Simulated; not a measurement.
**Single-point calculation of InAs**

- system: InAs (P6₃mc, 4 atoms in the cell)
- method: DFT, r2SCAN, plane waves, PAW, no spin polarisation

The structure derives from a Materials Project entry. Some settings of this run were made unusual or wrong on purpose. Figures and captions count atoms from 1; the log counts them from 0 in places.

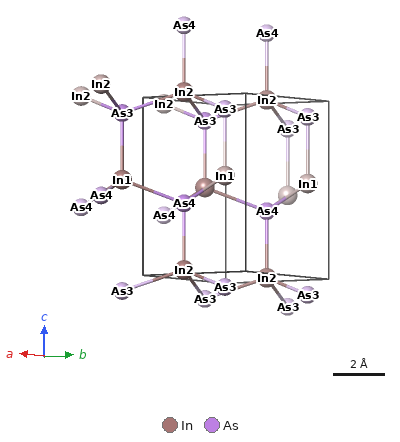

*The structure (ball-and-stick view of the cell of the calculation, repeated 2 × 1 × 1, seen at an oblique angle; neighbours outside the cell are drawn fainter; atoms are numbered from 1 in the order of the input).*

Near neighbours in the crystal (not all of them lie inside the picture): In has 4 As at 2.64 to 2.65 Å; As has 4 In at 2.64 to 2.65 Å.

### What the run reported

```json
{"quantity": "outcome", "value": "converged"}
{"quantity": "space group (tolerance 0.01 Å)", "value": "P6₃mc (186)"}
{"quantity": "electrons treated", "value": "56"}
{"quantity": "free energy", "value": "−20954.3292 eV"}
{"quantity": "Fermi energy", "value": "7.339 eV"}
{"quantity": "gap on the k-point mesh", "value": "0.14 eV"}
{"quantity": "pressure", "value": "0.04 GPa"}
{"quantity": "largest force (length of the vector)", "value": "0.001 eV/Å"}
{"quantity": "hardware", "value": "1 thread of Intel Xeon @ 2.90GHz (Ice Lake), 64 GiB of memory available, shared host"}
{"quantity": "wall time", "value": "3 min"}
{"quantity": "peak memory", "value": "1.3 GiB"}
```

### Diagnosis

This input holds a deliberate fault: a mesh that breaks the symmetry (`kpoints.mp_grid.grid`). The mesh lacks the symmetry of the lattice, so spurious forces and shear stress can appear. The program still converged; that alone doesn't make its numbers results for the intended system. Warnings of the run: the k-point mesh lowers the symmetry that the run can use.

### Input
```yaml
crystal:
  lattice:
    - [4.3098883917, 0.0, 0.0]
    - [-2.1549441959, 3.7324728347, 0.0]
    - [0.0, 0.0, 7.0818794163]
  atoms:
    - { symbol: In, position: [0.6666666667, 0.3333333333, 0.5005342991] }
    - { symbol: In, position: [0.3333333333, 0.6666666667, 0.0005342991] }
    - { symbol: As, position: [0.6666666667, 0.3333333333, 0.8749657009] }
    - { symbol: As, position: [0.3333333333, 0.6666666667, 0.3749657009] }
basis:
  ecutwfc: 500
kpoints:
  mp_grid: { grid: [12, 11, 7] }
hamiltonian:
  xc: r2scan
scf:
  occupations: { method: gaussian, width: 0.01 }
  max_iter: 100
output:
  forces: true
  eigenvalues: true
  stress: true
```

Command:
```bash
dft run input.yaml --threads 1 --pin off --max-ram 2560MiB --backend cpu --events-out ev --progress --plain --runs-dir out
```

### The program's output
```
Warning: crystal.symmetry: narrowed to the stabiliser of the k-point mesh — unitary ops 12 → 2; excluded 10 operations that carry a point of the 12×11×7 mesh (shift [0, 0, 0]) off the mesh (the run samples exactly the mesh kpoints.mp_grid names, as under crystal.symmetry.detect: false, and its converged state has the mesh's symmetry, not the crystal's; ε∞, the Born charges and the force constants of a linear response (`dielectric:` by the response, `phonons.method: dfpt`) are averaged over those of the crystal's operations that the state keeps within a tolerance, where `mesh_tensors`, `unaveraged_element` or `gamma_mean_max_change_ev_ang2` stands beside them; a row that `dielectric.field_direction` solves alone is averaged likewise, with nothing beside; a Γ-centred mesh of equal divisions is mapped onto itself by every operation and keeps the whole group, as does a half-shifted one under kpoints.further_shifts: images)
Engine: dft, x86_64-unknown-linux-gnu
Pseudopotentials: kind: paw
Pseudopotential: In, paw, valence charge 13, recommended cutoff 500 eV (meta_gga), In.paw
Pseudopotential: As, paw, valence charge 15, recommended cutoff 500 eV (meta_gga), As.paw
Functional definition: r2SCAN
  parameter k0 = 0.174
  parameter k1 = 0.065
  parameter a1 = 4.9479
  exchange = r2scan_x(k0 = k0, k1 = k1, a1 = a1)
  correlation = r2scan_c
Crystal: 4 atoms, lattice volume = 113.923 Å³
Basis set: ecut = 500 eV, 2875 PW (Γ), exchange–correlation on 128×128×216 points (64 copies of the dense FFT grid, shifted against one another)
Bands: 34, of which v1, the nominal top of the filled ones, is band 28 counted from 1 (27 counted from 0)
Symmetry: 2 space group operations
k-points: 268 of 924 (time reversal used)
Non-local potential: In, projectors of the file, l = 0: 2, l = 1: 2, l = 2: 2, l = 3: 2
Non-local potential: As, projectors of the file, l = 0: 2, l = 1: 2, l = 2: 3, l = 3: 1
PAW form: soft (Blöchl's): semilocal exchange-correlation on the pseudo side does not see the compensation charge
PAW frozen core: In, regenerated for the run's functional (the file was generated under x = pbe(κ = 0.804, μ = 0.2195149727645171), c = pbe(β = 0.06672455060314922))
PAW frozen core: As, regenerated for the run's functional (the file was generated under x = pbe(κ = 0.804, μ = 0.2195149727645171), c = pbe(β = 0.06672455060314922))
PAW one-centre angular grid: In, 590 points (default); XC on 289 of its mesh's 2783 points in the sphere
PAW one-centre angular grid: As, 590 points (default); XC on 160 Gauss nodes
Initial density: superposition of atomic densities (neutral atoms: chi_scale 0, normalization atom), corrected by the library's trained network
Initial wavefunctions: pseudopotential atomic-orbital guess
Functional: x = r2scan, c = r2scan; τ floored in thin density (d = 2e-4 eV/Å³)
SCF iter   1: F=—  HF=-20954.315834 eV  |F-HF|=—  |Δ(HF+E_count)|=         —  Δρ=5.93e-3  dr2=2.22e-2  dr2_τ=1.53e-2  ethr=1.77e-3  ⟨swp⟩=6.8  Hψ=40352  notcnv=0
preconditioner: auto → Resta (q_TF=auto, 2.424 Å⁻¹)  ε∞=3.0  [insulator: Δε(μ)=0.101 eV  Ē_g=14.644 eV  σ=0.010 eV  W_gap=1.00  n_scr=22 (ndim 8)  ℏωp=20.9 eV  f_vac=0.106  D(μ)=0.00/eV (n_scr^D=0)  ε∞_Penn≈3.0]
SCF iter   2: F=—  HF=-20954.328569 eV  |F-HF|=—  |Δ(HF+E_count)|=   1.27e-2  Δρ=2.44e-3  dr2=4.18e-3  dr2_τ=1.50e-4  ethr=3.97e-5  ⟨swp⟩=3.0  Hψ=21160  notcnv=0  defer=365
SCF iter   3: F=—  HF=-20954.329026 eV  |F-HF|=—  |Δ(HF+E_count)|=   4.56e-4  Δρ=8.53e-4  dr2=7.83e-4  dr2_τ=1.31e-5  ethr=7.46e-6  ⟨swp⟩=3.0  Hψ=14815  notcnv=0  defer=97
automatic band count: iteration 3 solves 33 bands in place of 34: the levels show a gap, and the empty bands left out lie too high to hold charge; the band table lists the bands solved (type scf.n_extra_bands for more)
SCF iter   4: F=—  HF=-20954.329175 eV  |F-HF|=—  |Δ(HF+E_count)|=   1.50e-4  Δρ=2.19e-4  dr2=6.45e-5  dr2_τ=1.49e-6  ethr=1.40e-6  ⟨swp⟩=2.0  Hψ=17460  notcnv=0  defer=97
SCF iter   5: F=—  HF=-20954.329197 eV  |F-HF|=—  |Δ(HF+E_count)|=   2.15e-5  Δρ=6.53e-5  dr2=6.30e-6  dr2_τ=8.84e-8  ethr=1.15e-7  ⟨swp⟩=2.0  Hψ=16251  notcnv=0  defer=97
SCF iter   6: F=—  HF=-20954.329202 eV  |F-HF|=—  |Δ(HF+E_count)|=   4.75e-6  Δρ=1.03e-5  dr2=1.28e-7  dr2_τ=3.00e-9  ethr=1.13e-8  ⟨swp⟩=2.0  Hψ=12641  notcnv=0  defer=97
SCF iter   7: F=-20954.329202 eV  HF=-20954.329202 eV  |F-HF|=5.25e-9  |Δ(HF+E_count)|=   9.15e-8  Δρ=2.51e-6  dr2=7.66e-9  dr2_τ=2.11e-10  ethr=1.79e-10  ⟨swp⟩=6.4  Hψ=35388  notcnv=0
SCF 1 converged in 7 iterations: F = -20954.329202 eV  dr2 = 7.66e-9
  greatest PAW one-centre occupation: 0.999 electrons in one spin orbital (limit 2), on the As atom at site 3 (counted from 0), in its partial waves of l = 2
```

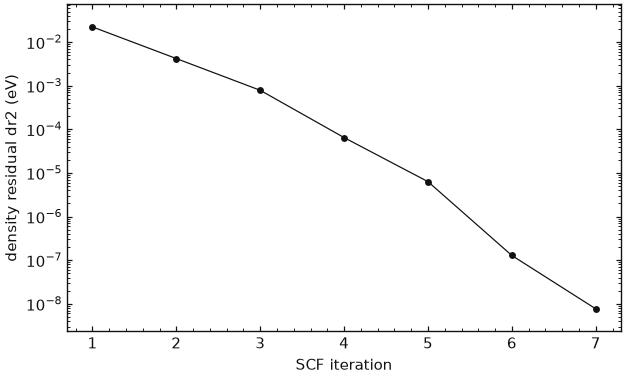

*Convergence of the self-consistent field: density residual dr2 against the SCF iteration.*

The residual falls at every step.

```
SCF converged after 7 iterations
Free energy (F): -20954.329202 eV
Harris-Foulkes:  -20954.329202 eV  (|F-HF|=5.25e-9)
Internal energy: -20954.329202 eV  (E = F + TS)
E sigma→0 (E₀):  -20954.329202 eV
Fermi energy:    7.338507 eV
--- Per-component energies (eV) ---
  E_band       = -679.733322
  E_kinetic    = 692.051678
  E_local      = -6651.111321  (includes V_loc(G=0)·N_el)
  E_nonlocal   = -603.995625
  E_hartree    = 3214.669208
  E_xc         = -549.385830
  E_vxc        = -380.835672  (∫ρ·V_xc dr)
  E_paw        = -12066.271310  (= ΣΔE_a)
  E_vpaw       = -188.679935  (= ΣTr[D̂ρ^β])
  E_aug_tail   = 0.000001  (compensation charges beyond the density's cutoff)
  E_vtau       = 23.494448  (kinetic-family band-sum trace: ∫τ·v_τ [+ j·A + Jᵃ·Aᵃ] dr)
  E_ewald      = -4989.302279
  E_core_change = -0.983724  (= ΣΔE_core)
  E_smearing   = -0.000000  (= −TS)
  E_closure    = 0.000000  (closes the sum)
  Σ components = -20954.329202   (vs F -20954.329202, Δ=0.00e0)
--- Forces (eV/Å), atoms counted from 1 ---
  atom   1  In    -0.00001551    -0.00002944     0.00054063
  atom   2  In     0.00001551     0.00002944     0.00054063
  atom   3  As    -0.00002311    -0.00003949    -0.00054223
  atom   4  As     0.00002311     0.00003949    -0.00054223
  max |Σ_I F_I| component: 3.20e-6 eV/Å
--- Stress (GPa, compression-positive) ---
        0.029916      -0.000430       0.000000
       -0.000430       0.030477       0.000000
        0.000000       0.000000       0.047371
  P = ⅓ Tr σ = 0.0359 GPa (0.359 kbar)
--- Band table (eV; the first three rows and the last of 268) ---
  k-point 0: bands = ["-28.3312", "-28.3311", "-28.3291", "-28.3291", "-28.3290", "-28.3290", "-28.3204", "-28.3204", "-28.3201", "-28.3201", "-7.7387", "-7.6206", "-7.6162", "-7.6162", "-7.5960", "-7.5960", "-7.5063", "-7.5062", "-7.4852", "-7.4852", "-4.8858", "-3.4385", "1.4931", "6.2335", "6.2336", "7.1438", "7.2687", "7.2687", "7.4078", "8.3000", "11.3695", "11.3695", "11.6792"]
  k-point 1: bands = ["-28.3312", "-28.3311", "-28.3291", "-28.3291", "-28.3290", "-28.3290", "-28.3204", "-28.3204", "-28.3201", "-28.3201", "-7.7332", "-7.6269", "-7.6153", "-7.6153", "-7.5972", "-7.5972", "-7.5050", "-7.5050", "-7.4861", "-7.4861", "-4.8330", "-3.5437", "1.6996", "6.1940", "6.2760", "6.2760", "7.2051", "7.2051", "8.2426", "8.3534", "11.4290", "11.4290", "11.5809"]
  k-point 2: bands = ["-28.3311", "-28.3311", "-28.3291", "-28.3291", "-28.3290", "-28.3290", "-28.3204", "-28.3204", "-28.3202", "-28.3201", "-7.7176", "-7.6441", "-7.6130", "-7.6130", "-7.6004", "-7.6004", "-7.5018", "-7.5017", "-7.4886", "-7.4886", "-4.6788", "-3.8071", "2.2638", "5.1047", "6.3986", "6.3986", "7.0363", "7.0363", "8.5073", "8.8577", "11.5998", "11.5998", "11.6148"]
  k-point 267: bands = ["-28.3309", "-28.3309", "-28.3292", "-28.3292", "-28.3289", "-28.3288", "-28.3203", "-28.3203", "-28.3200", "-28.3199", "-7.7715", "-7.7607", "-7.5780", "-7.5716", "-7.5695", "-7.5633", "-7.5092", "-7.5049", "-7.4864", "-7.4828", "-3.2511", "-3.1201", "1.4438", "1.6188", "5.0621", "5.3822", "5.4882", "5.7402", "8.8737", "9.2363", "10.7925", "10.9434", "13.4752"]
```
